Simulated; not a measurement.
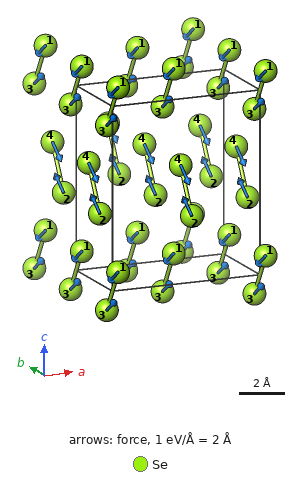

Starting geometry of solid Se (a generated structure, set up in Cmce) with the computed forces as blue arrows. The picture is a ball-and-stick view of the conventional cell (2 times the calculation's cell), repeated 1 × 2 × 1 with one cell outlined, seen from a free direction. Lengths and directions refer to the drawn axes.

Case: Br → Se on all its sites, cell and atoms relaxed.

The calculation used DFT PBEsol, scalar-relativistic, plane waves, PAW. (plane-wave cutoff 420 eV; k-point mesh 12 × 12 × 6; occupations gaussian; smearing width 0.1 eV; no spin polarisation; cell and atoms relaxed; force threshold 0.01 eV/Å; at most 60 steps)

> Is this structure relaxed? If not, where do the atoms go?

It isn't relaxed: the largest force vector, on Se atoms, is 0.62 eV/Å. Measured relative to the changing cell, the final displacements run against the starting forces (cosine between the two patterns −0.87). Over 9 accepted moves (10 points after the start) the energy falls by 351 meV per atom. The largest force component goes from 0.51 to 0.0056 eV/Å. Pressure: −6.32 GPa at the start and −0.01 GPa at the end. The SCF was repeated once at an unchanged geometry on a basis and grid sized afresh for the cell, which shifted the energy by 0.5 meV per atom at most. The largest moves relative to the cell, 0.36 Å, are those of Se1, Se2, Se3 and Se4. Se2 goes along −b. The drawn cell changes as follows: a 7.200 → 7.352 Å (+2.1 %), b 4.023 → 3.697 Å (−8.1 %), c 8.533 → 7.313 Å (−14.3 %); the volume changes by −19.6 %. Among the contacts that change: Se1–Se3 3.456 → 2.598 Å, Se1–Se2 2.994 → 2.601 Å, Se1–Se3 (another image) 2.395 → 2.600 Å. New near contacts form: Se1–Se3 (3.46 → 2.60 Å), Se2–Se4 (3.46 → 2.60 Å). The space group (tolerance 0.01 Å) goes from Cmce (No. 64) to Fmmm (No. 69). Cost: 8.3 min on 1 thread of Arm Neoverse V1, with other jobs on the host, peak memory 0.79 GiB.
